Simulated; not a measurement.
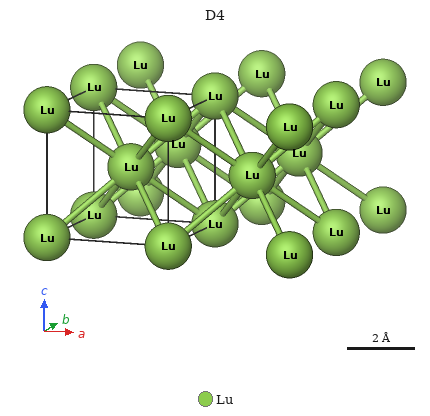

Crystalline Lu (set up in Im-3m), relaxed (cell and atoms) with several dispersion corrections. The picture shows the result with D4. A ball-and-stick model of the conventional cell (2 times the calculation's cell), repeated 2 × 2 × 1 with one cell outlined, seen slightly off an axis. Lengths and directions refer to the drawn axes.

Computed with an electronic-structure code: r2SCAN, built-in PAW. Settings: plane-wave cutoff 500 eV; k-point mesh 10 × 10 × 10; occupations fermi-dirac; smearing width 0.05 eV; no spin polarisation; cell and atoms relaxed; force threshold 0.01 eV/Å.

```tsv
dispersion correction	volume (Å³/atom)	a (Å)
D4	29.302	3.884
rVV10	28.972	3.870
D3(BJ)	28.899	3.866
none	?	?
D3(BJ)-ATM	29.057	3.873
```

### Fill in the missing row.

With none the volume is the largest of the series, above D4 (29.302). The calculation gives 29.492 Å³/atom (a = 3.893 Å). In order of volume: D3(BJ) < rVV10 < D3(BJ)-ATM < D4 < none; the spread is 2.1 %.

Whether another phase lies lower wasn't checked.

Timing: 5 timed runs behind this took 4.9 to 7.8 s of wall time each (median 6 s), on 2 threads of Intel Xeon Platinum 8488C (Sapphire Rapids). Among them: r2SCAN+D3(BJ) cell relaxation, 4.9 s; r2SCAN+D4 cell relaxation, 6.1 s. Each time covers all that its run computed. The hosts were shared, so the times are rough. The program was a development build.
